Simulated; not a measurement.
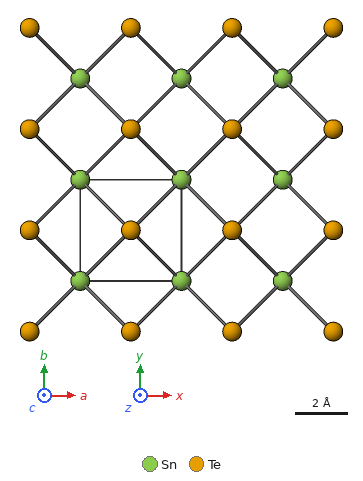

A scan of a crystal of SnTe (Pm-3m): the cell is strained along x alone, with the atoms kept at their fractional coordinates. x, y and z are the Cartesian axes of the input. The picture shows the reference cell. The picture is a ball-and-stick view of the cell of the calculation, repeated 2 × 2 × 2 with one cell outlined, seen along the c axis.

Theory: DFT LDA, scalar-relativistic, plane waves, PAW. (plane-wave cutoff 420 eV; k-point mesh 12 × 12 × 12; occupations gaussian; smearing width 0.15 eV; no spin polarisation). Energies (free energies at the smearing named) are counted from the cell as listed in its source, which wasn't relaxed.

```
Sn Te
1.0
     3.90470    0.00000    0.00000
     0.00000    3.90470    0.00000
     0.00000    0.00000    3.90470
Sn Te
1 1
Cartesian
  0.0000 0.0000 0.0000
  1.9523 1.9523 1.9523
```

**Give the energy at each point (the strain: −0.1500, −0.1125, −0.0750, −0.0375, 0.0000, 0.0375, 0.0750, 0.1125, 0.1500).**

| strain | E − E(ref) (meV/atom) |
| --- | --- |
| −0.1500 | 20.6 |
| −0.1125 | −15.4 |
| −0.0750 | −28.2 |
| −0.0375 | −21.6 |
| 0.0000 | 0.0 |
| 0.0375 | 35.5 |
| 0.0750 | 82.8 |
| 0.1125 | 140.1 |
| 0.1500 | 206.2 |

The lowest computed point lies at the strain −0.075 (−28.2 meV/atom). The unrelaxed reference is under a pressure of −4.1 GPa, which tilts the curve. The distortion takes the space group from Pm-3m to P4/mmm. At the strain −0.15 the cell of the drawing goes a 3.905 → 3.319 Å.

As a plot:

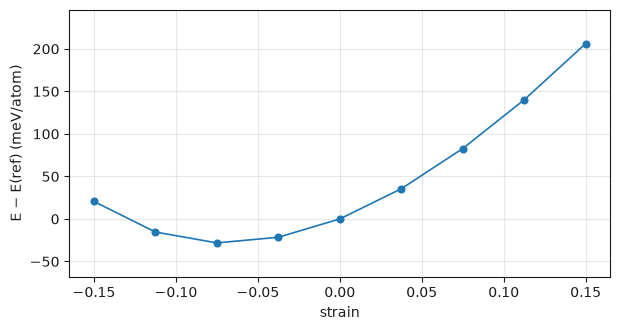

Cost: 9 of the runs behind this (LDA single point; inputs of 2 atoms) took 4.4 to 12 s of wall time each (median 9.4 s), on one thread (processor not recorded). The program was a development build.
